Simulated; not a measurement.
System: Gd₃LuAl₁₆Ni₄.

Input file:

```
crystal:
  lattice:
    - [-4.0678713435, 0.0, 6.6269372656]
    - [-4.0678713435, 0.0, -6.6269372656]
    - [2.0339356717, -7.7164629641, 0.0]
  atoms:
    - { symbol: Al, position: [0.2487695304, 0.247077884, 0.0019731226] }
    - { symbol: Al, position: [0.7586824896, 0.7561264461, 0.0012433887] }
    - { symbol: Al, position: [0.5026221215, 0.0071206164, -0.000914269] }
    - { symbol: Al, position: [0.0031327988, 0.4968536366, 0.0039602731] }
    - { symbol: Al, position: [0.8397267628, 0.0900575543, 0.8481564667] }
    - { symbol: Al, position: [0.3401932705, 0.5893743489, 0.8528525362] }
    - { symbol: Al, position: [0.1608040611, 0.9149182431, 0.1492888654] }
    - { symbol: Al, position: [0.6623797778, 0.4117360833, 0.1507837603] }
    - { symbol: Al, position: [0.6287994745, 0.684868561, 0.6203963464] }
    - { symbol: Al, position: [0.1316738444, 0.1861210182, 0.6204873211] }
    - { symbol: Al, position: [0.3711642871, 0.3145579715, 0.3737829356] }
    - { symbol: Al, position: [0.8656647798, 0.8146470232, 0.3717913777] }
    - { symbol: Al, position: [0.567471702, 0.1217146792, 0.3751038864] }
    - { symbol: Al, position: [0.0620551431, 0.6172454727, 0.3723244768] }
    - { symbol: Al, position: [0.4318644326, 0.8764489415, 0.6225127502] }
    - { symbol: Al, position: [0.9296729951, 0.3784906891, 0.6202215556] }
    - { symbol: Gd, position: [0.5625823794, 0.3130426275, 0.7575021608], spin: 7.0 }
    - { symbol: Gd, position: [0.0600707893, 0.8102731539, 0.7546344167], spin: 7.0 }
    - { symbol: Gd, position: [0.4333965287, 0.6812251685, 0.2395988649], spin: 7.0 }
    - { symbol: Lu, position: [0.9352456471, 0.1808281054, 0.2391370857] }
    - { symbol: Ni, position: [0.2394260558, 0.99055914, 0.458368936] }
    - { symbol: Ni, position: [0.73763221, 0.4862244134, 0.4552302759] }
    - { symbol: Ni, position: [0.7540135901, 0.0096330573, 0.5445911554] }
    - { symbol: Ni, position: [0.2605829824, 0.508763853, 0.5435778866] }
basis:
  ecutwfc: 420
kpoints:
  mp_grid: { grid: [4, 4, 4] }
hamiltonian:
  xc: pbe
scf:
  occupations: { method: gaussian, width: 0.05 }
  lower_state_search: "off"
output:
  forces: true
  stress: true
  eigenvalues: true
  populations: true
  hubbard: { sites: [{ species: Gd, l: f }] }
  write_density: true
  write_potential: true
  elf: true
  volumetric_format: npy
magnetization:
  spin_polarized: true
relax:
  adjacent_minimum: "off"
  f_tol: 0.03
  max_steps: 45
  cell: { stress_tol: 0.2 }
```

Run with:

```sh
dft run input.yaml --threads 8 --pin off --max-ram 14336MiB --backend cpu --events-out ev --progress --plain --runs-dir out
```

The fields are those of the run's last geometry, not of the input's.

Spin-polarised.

All numbers below come from an electronic-structure code, DFT PBE, scalar-relativistic, plane waves, PAW.

Predict the valence pseudo-density, electron localisation function and spin density between the atoms.

Al–Ni (2.33 Å): ρ at the midpoint is about 0.4 e/Å³; the ELF peaks at about 0.65 between the atoms.
Lu–Al (2.98 Å): the density is about 0.19 e/Å³ at the midpoint; the ELF peaks at about 0.70 in the valence shell of Al, 1.0 Å from its nucleus, and is about 0.30 at the midpoint.
Gd–Al (2.98 Å): ρ is about 0.2 e/Å³ halfway; the ELF peaks at about 0.70 in the valence shell of Al, 1.0 Å from its nucleus, and drops to about 0.15 between the two atoms.
Lu–Ni (3.16 Å): ρ at the midpoint is about 0.17 e/Å³; the ELF is about 0.30 at the midpoint: no localised pair shows between them.
The spin density sits on Gd: +7.0 μB (×3) in one cell of 24 atoms: parallel moments (a ferromagnetic arrangement) in this solution. The cell of the calculation (24 atoms) carries 21.1 μB of net spin moment.

Does the calculation give a band gap?

It has no gap at the Fermi level in this calculation.

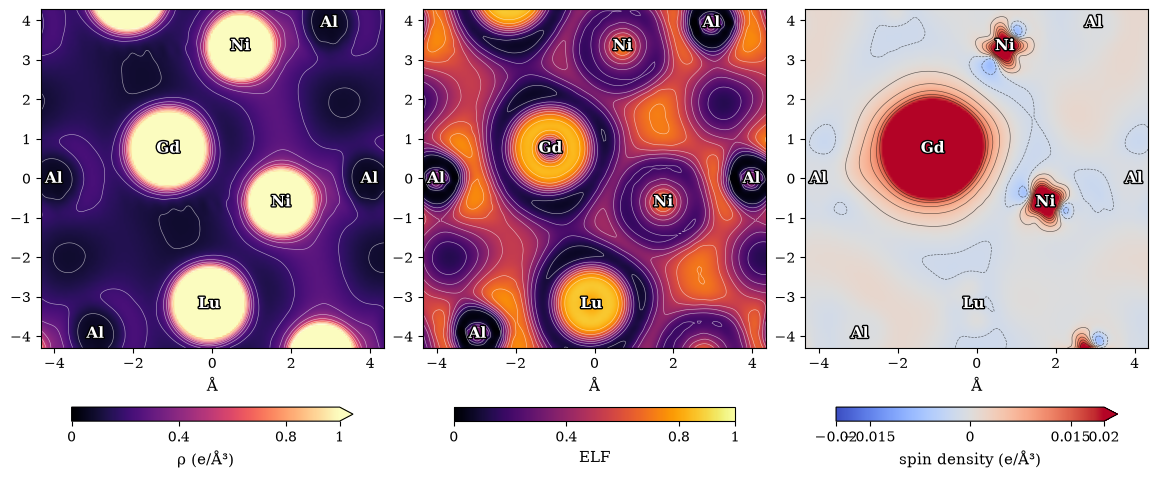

Computed valence pseudo-density, electron localisation function and spin density on the (11̄0) plane of the calculation cell, in this order. 

The density is the valence pseudo-density of a PAW calculation; it isn't the true density close to the nuclei.

The PBE cell relaxation behind this (24 atoms in its input) needed 6.4 min on 8 threads of Intel Xeon Platinum 8488C (Sapphire Rapids), with a peak memory of 4.3 GiB. The host was shared, so the time is rough. The program was a development build.
